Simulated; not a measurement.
Al (slab)

```
Al
1.0
     2.83628    0.00000    0.00000
    -1.41814    2.45629    0.00000
     0.00000    0.00000   37.97484
Al
10
Direct
  0.33333 0.66667 0.22383
  0.00000 0.00000 0.28520
  0.66667 0.33333 0.34657
  0.00000 0.00000 0.40794
  0.33333 0.66667 0.46931
  0.00000 0.00000 0.53004
  0.66667 0.33333 0.59107
  0.00000 0.00000 0.65243
  0.33333 0.66667 0.71331
  0.00000 0.00000 0.77547
```

These are results of an electronic-structure code, DFT PBEsol, scalar-relativistic, plane waves, PAW, not measurements.

Question: Predict the valence pseudo-density and electron localisation function between the atoms.

Answer: Al–Al (2.84 Å): ρ is about 0.2 e/Å³ halfway; the ELF peaks at about 0.60 between the atoms.

Question: Does the calculation make it a metal, or give it a gap?

Answer: It has no gap at the Fermi level in this calculation.

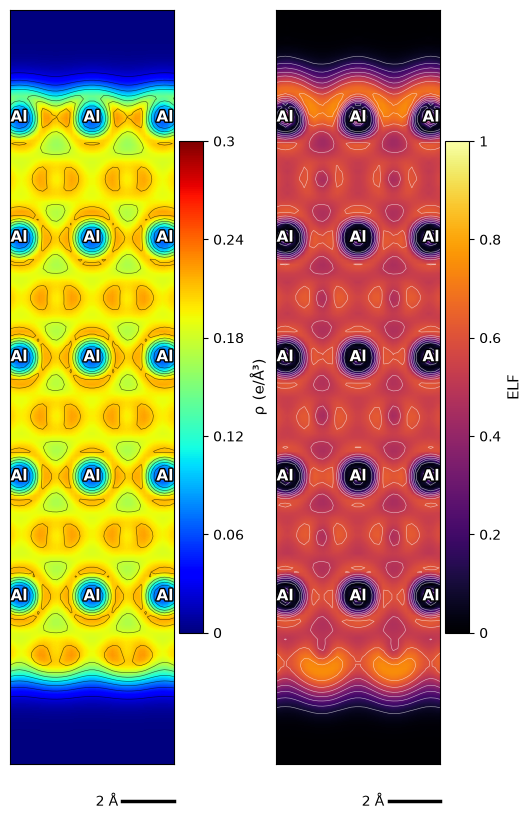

Computed valence pseudo-density and electron localisation function on the (11̄0) plane of the calculation cell, a cut from vacuum to vacuum, in this order. Atoms just off the plane (Al, 0.8 Å away) can leave unmarked features too.

A run of the PBEsol relaxation behind this (10 atoms in its input) needed 96 s (wall time) on one thread of Arm Neoverse N1, with a peak memory of 0.43 GiB. Command: `dft run input.yaml --threads 1 --pin off --max-ram 2560MiB --backend cpu --events-out ev --progress --plain --runs-dir out`. The host was shared, so the time is rough. The program was a development build.
